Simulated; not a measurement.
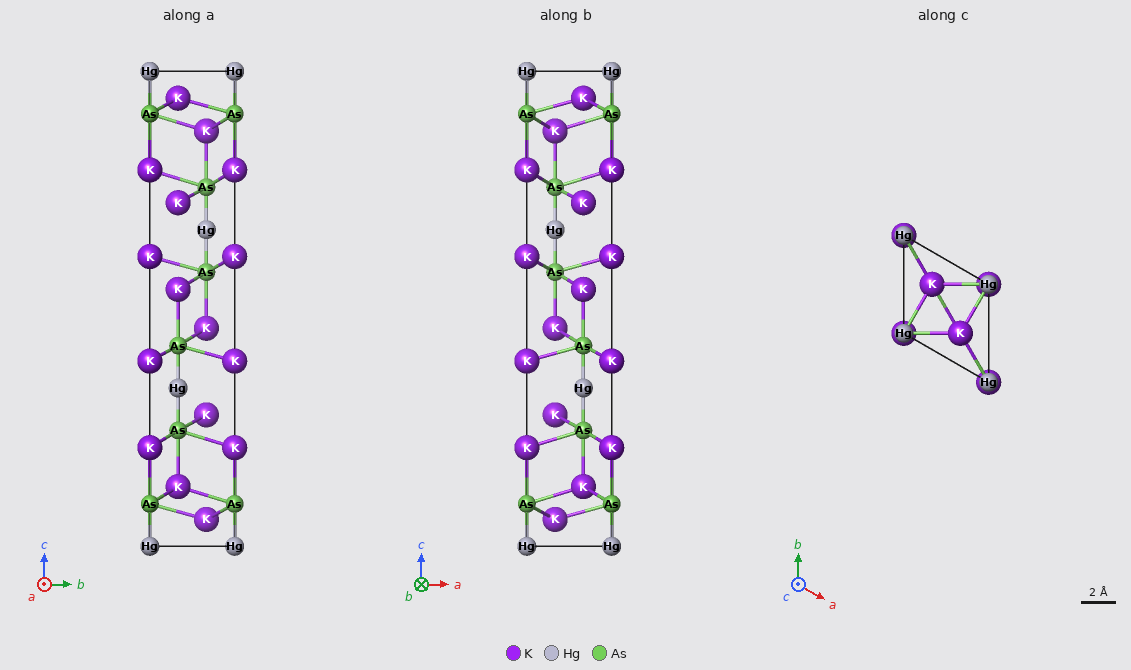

Shown here is a ball-and-stick view of the crystal, taken along the a axis, along the b axis and along the c axis. The conventional unit cell is drawn as a box.

Bond cut-offs: As–Hg up to 3.17 Å, As–K up to 4.19 Å (cut-off distances).

The composition is K$_{4}$HgAs$_{2}$.

**Give the coordination environment of Hg.**

Each Hg has two As in a linear arrangement at about 2.5 Å.

**Describe the bonded network.**

With all bonds counted the structure is a three-dimensional framework. Leaving out the bonds to K, what remains is separate HgAs2 groups.

Provenance: a structure as deposited in the Crystallography Open Database. A relaxation with the program, DFT PBE, scalar-relativistic, plane waves, PAW gave the geometry drawn.

Run time: the PBE cell relaxation behind this (7 atoms in its input) needed 41 s of wall time on 4 threads of Arm Neoverse V1, with a peak memory of 0.88 GiB. The host was shared with other jobs. The program was a development build.
